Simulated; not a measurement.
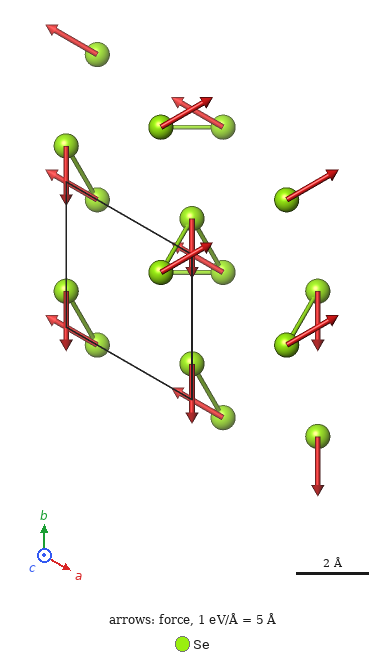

Starting geometry of a crystal of Se (built on the database structure type) with the computed forces as red arrows. A ball-and-stick model of the cell of the calculation, repeated 2 × 2 × 1 with one cell outlined, seen along the c axis.

Level of theory: DFT, r2SCAN+rVV10, plane waves, PAW.

Input file:
```yaml
crystal:
  lattice:
    - [4.0705970748, 0.0, 0.0]
    - [-2.0352985374, 3.5252404754, 0.0]
    - [0.0, 0.0, 5.1255829722]
  atoms:
    - { symbol: Se, position: [0.2472103345, 0.0, 0.3333333333] }
    - { symbol: Se, position: [0.0, 0.2472103345, 0.6666666667] }
    - { symbol: Se, position: [0.7527896655, 0.7527896655, 0.0] }
kpoints:
  mp_grid: { grid: [6, 6, 4] }
hamiltonian:
  xc: r2scan
  dispersion: rvv10
scf:
  occupations: { method: fermi_dirac, width: 0.02 }
relax:
  f_tol: 0.005
  cell: {}
output:
  write_density: true
  write_potential: true
  elf: true
  volumetric_format: npy
```

Command:
```bash
dft run input.yaml --threads 2 --pin off --max-ram 2211MiB --backend cpu --events-out ev --progress --plain --runs-dir out
```

What follows when this structure is relaxed?

Answer. It isn't relaxed: the largest force vector, on Se atoms, is 0.34 eV/Å. The atoms end up moving mostly along the starting forces (cosine between the two patterns 1.00). The largest moves relative to the cell, 0.080 Å, are those of Se1, Se2 and Se3. Se2 goes along −b. Cell: a = b 4.071 → 4.293 Å (+5.5 %), c 5.126 → 5.041 Å (−1.7 %). Volume +9.4 %. Among the contacts that change: Se1–Se2 2.441 → 2.389 Å. The space group stays P3_121 (No. 152). After 5 accepted moves (7 points after the start) the energy has fallen by 17.7 meV per atom. The largest force component goes from 0.34 to 0.00017 eV/Å. The pressure goes from 0.25 to 0.01 GPa. The line search rejected the trial step at point 2 of the run, counted from 0. The SCF was repeated once at an unchanged geometry on a basis and grid sized afresh for the cell, which shifted the energy by 0.1 meV per atom at most.

The r2SCAN+rVV10 relaxation behind this (3 atoms in its input) took 1.9 min of wall time on 2 threads of Arm Neoverse N1, with a peak memory of 0.59 GiB. The host was shared, and the program was a development build.
